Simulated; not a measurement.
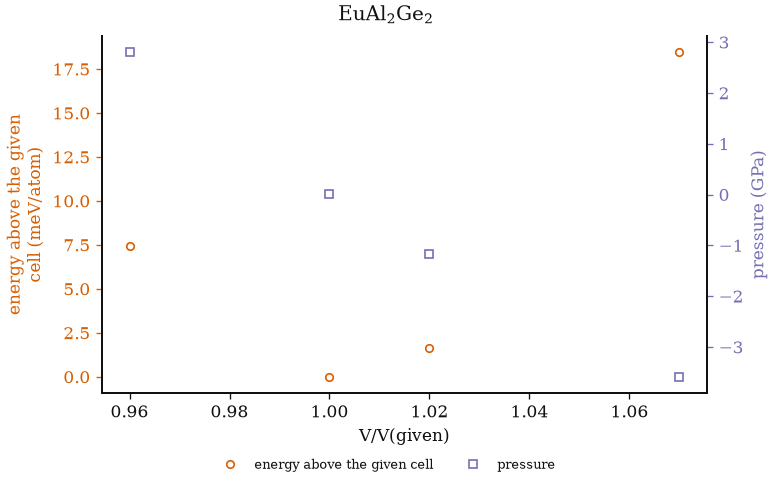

The picture above shows the energy above the given cell and pressure against V/V(given) for EuAl₂Ge₂, space group P-3m1 (No. 164).

Cell as given: a = 4.218 Å, b = 4.218 Å, c = 7.176 Å, α = 90.00°, β = 90.00°, γ = 120.00°; 5 atoms.

Method: plane-wave density functional theory, PAW datasets, Gaussian smearing 0.05 eV: equation of state, the given cell scaled in volume with shape and atoms relaxed at each volume (as far as symmetry leaves them free); third-order Birch-Murnaghan fit. Level: r2SCAN, collinear spin. The state reached is ferromagnetic.

PAW set soft_2; wave cutoff 500 eV; k mesh 8×8×4; symmetry use detected.

V(given) is 22.11 Å³/atom.

The points at V/V(given) 0.98 and 1.04 are left out of the plot. What values does the calculation give there?

```
V/V(given)  energy above the given cell (meV/atom)  pressure (GPa)
      0.98                                    1.81           1.326
      1.04                                    6.33          -2.231
```

Note: not tested for a lower state.

Time and hardware: 6 of the runs behind this (inputs of 5 atoms) needed 58 to 67 s of wall time each (median 62 s), on 4 threads of Arm Neoverse V1. The hosts were shared with other jobs. The program was a development build.
